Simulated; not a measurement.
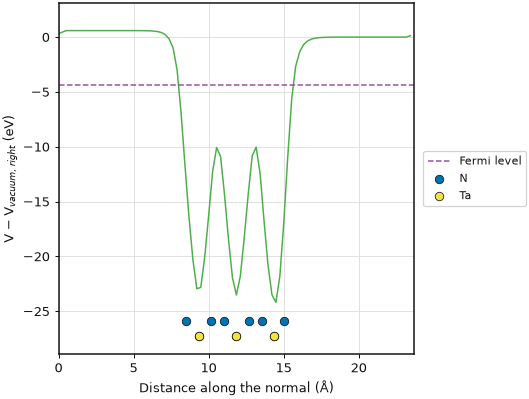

Plane-averaged electrostatic potential energy of an electron across the slab; circles at the bottom mark the heights of the atoms (positions after relaxation). System: a (100) slab cut from TaN (P6_3/mmc), ended by N planes, 12 atoms in the cell. Method: DFT r2SCAN, scalar-relativistic, plane waves, PAW, no spin polarisation, 10×5×1 k mesh, 500 eV cutoff.

The work function is 4.40 eV at the right face and 5.00 eV at the left. The vacuum level is 0.59 eV higher at the left than at the right, so the slab carries a dipole along its normal; the ramp in the vacuum, at or near the edge of the plot, is the dipole correction that keeps each side flat. Some atoms were held fixed in the relaxation, which can itself make the faces differ. The outermost atoms are 6.5 Å apart, which leaves 17.2 Å of vacuum in a cell 23.7 Å high.

Spin-orbit coupling is left out, which matters for Ta.

A run of the r2SCAN relaxation behind this (12 atoms in its input) needed 4.2 min (wall time) on 4 threads of AMD EPYC 7R43 (Zen 3), with a peak memory of 2 GiB. The host was shared, and the program was a development build.
